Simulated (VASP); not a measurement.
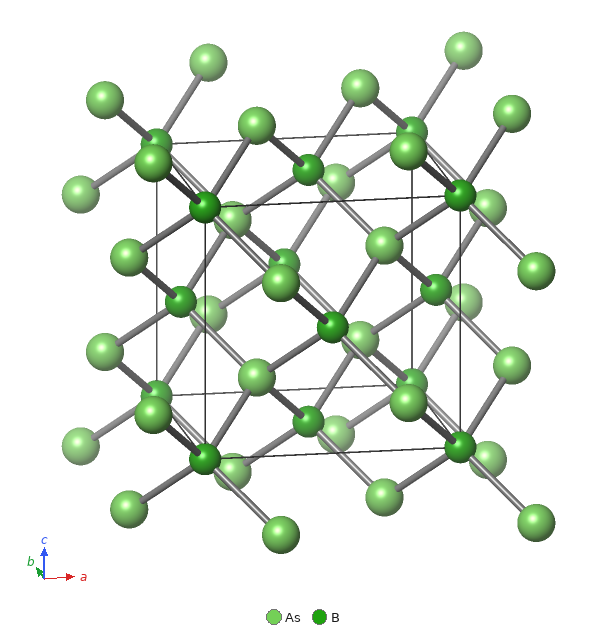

BAs, zinc blende type, space group F-43m (No. 216), a = 4.777 Å, b = 4.777 Å, c = 4.777 Å, α = 90.00°, β = 90.00°, γ = 90.00°. Ball-and-stick representation of a periodic structure, projected slightly off an axis. The lines enclose the conventional unit cell; boundary atoms appear with their images. Periodic images bonded to atoms of the box are shown as well. This one geometry was run with seven functionals. The cell is a structure as deposited in the Crystallography Open Database.

Alike in all runs: VASP 6.6.1; VASP's PAW PBE potentials, release 64 (As, B); cutoff 520 eV; k mesh 10 × 10 × 10 on the run's cell of 2 atoms; occupations fermi-dirac, width 0.05 eV; no spin polarisation; no spin-orbit coupling. One further level without a band path is left out.

| level | pressure (GPa) | gap (eV) |
| --- | --- | --- |
| rSCAN | 0.6 | 1.38 |
| TPSS | 2.7 | 1.16 |
| SCAN | 0.2 | 1.42 |
| revPBE | 5.4 | 1.20 |
| LAK | 4.8 | 1.71 |
| MS2 | ? | ? |
| revTPSS | 0.8 | 1.07 |

Question: What does MS2 give?

Answer: Pressure -0.1 GPa; gap 1.54 eV. That is the lowest pressure of all.

Question: Order the levels by the equilibrium volume that these pressures point to, smallest first.

Answer: MS2 (-0.1 GPa), SCAN (0.2 GPa), rSCAN (0.6 GPa), revTPSS (0.8 GPa), TPSS (2.7 GPa), LAK (4.8 GPa), revPBE (5.4 GPa). A higher pressure at one volume points to a larger equilibrium volume, as long as the bulk moduli are alike; rows a few tenths of a GPa apart can't be told apart.

Gaps are the least found on the k-mesh or band path.

Caveat: rows whose functional differs from that of their potentials carry a shift in pressure and volume, which can reorder them.

Wall-clock times with 2 atoms in the input: revPBE band structure, 37 s; MS2 band structure, 96 s; SCAN band structure, 1.9 min; LAK band structure, 1.9 min; TPSS band structure, 2 min; revTPSS band structure, 2.1 min; rSCAN band structure, 2.4 min. They ran on one MPI rank of various AMD EPYC and Intel Xeon processors. Launch command: `mpirun -np 1 vasp_std > vasp.out`. This isn't a like-for-like benchmark. The hosts were shared, so the times are rough.
